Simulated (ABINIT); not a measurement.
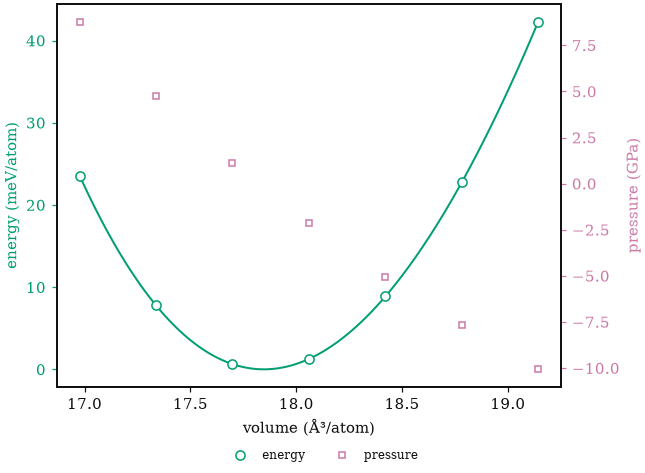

**Figure.** Energy and pressure against volume for HfPd, space group Pm-3m (No. 221).

A third-order Birch–Murnaghan fit gives V0 = 17.85 Å³/atom, B0 = 163 GPa and B′ = 4.3. The energy is 23.56 meV/atom at volume 16.98 Å³/atom and 42.31 meV/atom at 19.14 Å³/atom; the lowest computed point is at volume 17.70 Å³/atom (0.61 meV/atom), and no other minimum shows. The pressure falls from 8.79 GPa at volume 16.98 Å³/atom to −10.07 GPa at 19.14 Å³/atom, and changes sign near 17.82 Å³/atom.

Calculation (ABINIT 10.8.3): plane-wave DFT, no spin polarisation; energies at scaled volumes of the given cell, shape and fractions fixed, counted from the fit's minimum, third-order Birch-Murnaghan fit. Level: PBE with D3(BJ).

- k mesh: 8×8×8
- occupations: Fermi–Dirac
- smearing width: 0.05 eV
- potentials: JTH PAW PBE v2.0
- wave cutoff: 625.9 eV
- program settings: ecut fine grid 1224.51 eV

Starting cell:
```
Hf Pd
1.0
     3.30558    0.00000    0.00000
     0.00000    3.30558    0.00000
     0.00000    0.00000    3.30558
Hf Pd
1 1
Direct
  0.00000 0.00000 0.00000
  0.50000 0.50000 0.50000
```

Keep in mind: pressures at fixed basis lie under the slope of the energies.

Run time: the PBE+D3(BJ) equation of state behind this (2 atoms in its input) took 6.7 min on one thread of Arm Neoverse V1. The command was `abinit run.abi > log 2>&1`. The host was shared with other jobs.
